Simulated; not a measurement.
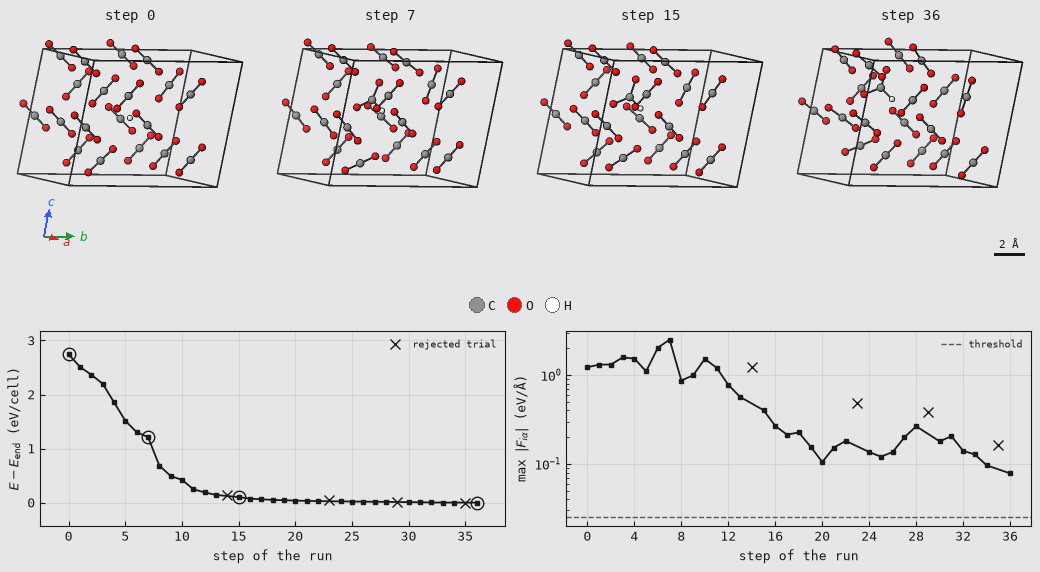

Frames of a relaxation of a defect cell of composition HC16O32 (cell charge −1), marked on the history of the run. A ball-and-stick model of the cell of the calculation (origin shifted), seen from a free direction.

Case: H interstitial, charge -1, atoms relaxed at the host's cell.

All numbers below come from DFT PBE+D3(BJ), scalar-relativistic, plane waves, PAW. Set-up: plane-wave cutoff 420 eV; k-point mesh 2 × 2 × 2; occupations gaussian; smearing width 0.01 eV; no spin polarisation; atoms relaxed in a fixed cell; force threshold 0.025 eV/Å; at most 45 steps.

Describe the path.

Answer. The run was cut off at its time limit before the relaxation converged, so the last structure is only a point on the way. The energy falls by 2.741 eV per cell of the calculation in 32 accepted moves (36 points after the start). The largest force component goes from 1.2 to 0.078 eV/Å. The line search rejected the trial steps at points 14, 23, 29, 35 of the run, counted from 0. The atom that moves furthest is the H atom (1.86 Å along [0 −1 1]). Largest moves by element: H 1.86 Å, O 0.88 Å, C 0.51 Å. The cell doesn't change. Among the contacts that change: C–H 2.669 → 1.123 Å, C–O 1.169 → 1.264 Å, C–O 1.169 → 1.163 Å. New near contacts form: C–H (2.67 → 1.12 Å). Among the angles between lasting bonds that change: O–C–O 179.9° → 127.5°, O–C–O 179.9° → 176.0°. Cost: 11 min on 4 threads of Intel(R) Xeon(R) Platinum 8488C (Sapphire Rapids) (shared host), peak memory 3 GiB. From step 0 to 7: a C atom moves most (0.91 Å), energy −1.530 eV per cell of the calculation. From step 7 to 15: a C atom moves most (0.83 Å), energy −1.109 eV per cell of the calculation. From step 15 to 36: C and O and H atoms move most (0.95 Å), energy −0.103 eV per cell of the calculation.

```
step  E − E(0), meV/atom  largest force component, eV/Å      note
   0                0.00                         1.2264          
   1               -4.71                         1.3107          
   2               -7.68                         1.3146          
   3              -11.06                         1.5791          
   4              -18.07                         1.5335          
   5              -25.06                         1.1005          
   6              -29.34                         2.0330          
   7              -31.22                         2.5050          
   8              -41.95                         0.8688          
   9              -45.89                         0.9935          
  10              -47.36                         1.5209          
  11              -50.88                         1.2088          
  13              -53.05                         0.5680          
  14              -52.98                         1.2297  rejected
  15              -53.85                         0.4030          
  17              -54.68                         0.2136          
  18              -54.90                         0.2264          
  20              -55.17                         0.1052          
  21              -55.30                         0.1531          
  22              -55.37                         0.1817          
  24              -55.48                         0.1362          
  25              -55.53                         0.1207          
  26              -55.57                         0.1363          
  28              -55.65                         0.2653          
  29              -55.62                         0.3795  rejected
  31              -55.80                         0.2056          
  32              -55.88                         0.1405          
  33              -55.91                         0.1278          
  35              -55.91                         0.1617  rejected
  36              -55.94                         0.0783
```

Limits of the set-up: the cell is charged, on a uniform background, and energies carry no finite-size correction.
